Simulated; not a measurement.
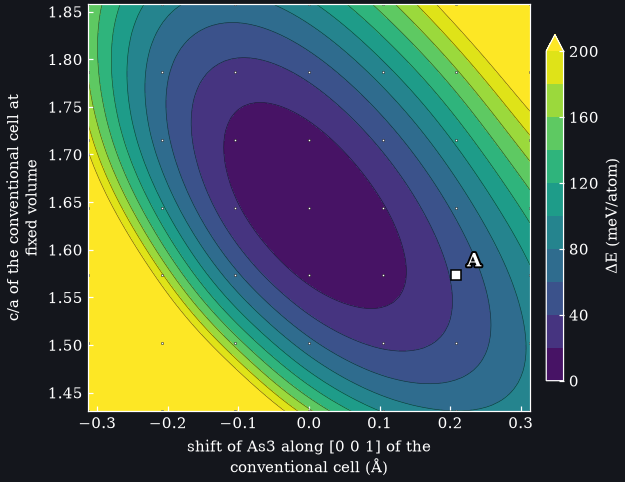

InAs (P6_3mc, No. 186; 4 atoms in the cell). The energy is mapped over a free internal coordinate and the cell. First axis: shift of As3 along [0 0 1] of the conventional cell, Cartesian (0 0 1), its symmetry partners moved as symmetry demands (measured in the relaxed cell). Second axis: c/a of the conventional cell at fixed volume. Nothing is relaxed (all other coordinates fixed). Grid: 7 × 7 points. Points are written as (first, second). All energies are given in meV/atom relative to the lowest grid point. The lowest point has no gap; 8 points of the grid have one on the k-mesh. These are results of an electronic-structure code, DFT LDA, scalar-relativistic, plane waves, PAW, not measurements. Settings: cutoff 420 eV, k-mesh 12×12×6 in the order of the run's cell vectors, gaussian smearing 0.15 eV, no spin polarisation.

The picture shows filled contours, dots at the grid points, one colour for all values above the top of the scale, the point A. Between grid points the surface is interpolated.

Is A at rest? If not, where is it pushed?

A, at (0.209 Å, 1.573), is not a stationary point. The computed force is 420 meV/atom for each Å towards smaller values of the first coordinate and 147 meV/atom for each unit towards smaller values of the second coordinate.

PAW datasets: the set soft_1.

Time and hardware: the run behind this (4 atoms in its input) took 14 min of wall time on 2 threads of Arm Neoverse V1. The command was `dft run input.yaml --threads 2 --pin off --max-ram 4096MiB --backend cpu --events-out ev --progress --plain --runs-dir out`. The host was shared with other jobs. The program was a development build.
